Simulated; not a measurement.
```
CELL_PARAMETERS angstrom
4.11878 0.00000 0.00000
0.00000 4.11878 0.00000
0.00000 0.00000 4.11878
ATOMIC_POSITIONS crystal
Ti 0.00000 0.00000 0.00000
Zn 0.00000 0.50000 0.50000
Zn 0.50000 0.00000 0.50000
Zn 0.50000 0.50000 0.00000
```

Space group Pm-3m; changed on purpose from its base cell (strained, and its atoms moved where the space group lets them); computed pressure about −10 GPa in this cell; computed without spin polarisation.

Computed with DFT PBE, scalar-relativistic, plane waves, PAW.

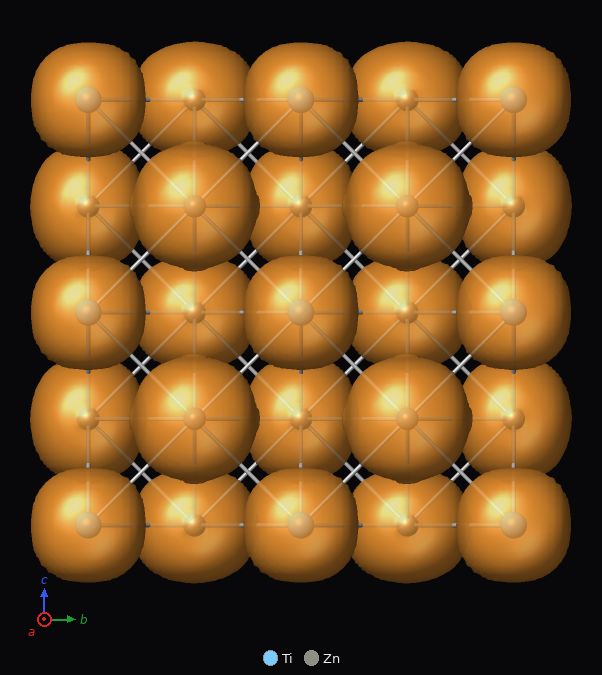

TiZn₃. Isosurface of the valence pseudo-density at 0.2 e/Å³ (orange), seen along the a axis. Sticks mark near contacts.

> Which contacts does the surface bridge?

At this value the density breaks into separate islands; it holds about 85 % of the electrons treated as valence (semicore included). It bridges none of the near contacts. It is pinched off along the shortest Ti–Zn (2.91 Å) and Zn–Zn (2.91 Å) contacts. On the grid the lowest density along these lines, outside the cores, is 0.17 e/Å³ (Ti–Zn, 2.91 Å) and 0.17 e/Å³ (Zn–Zn, 2.91 Å).

> Does the calculation give a band gap?

It is metallic or semimetallic at this level of theory: no gap opens.

Run time: the PBE single point behind this (4 atoms in its input) took 18 s on one thread (processor not recorded). The command was `dft run input.yaml --threads 1 --pin off --max-ram 1331MiB --backend cpu --events-out ev --progress --plain --runs-dir out`. The program was a development build.
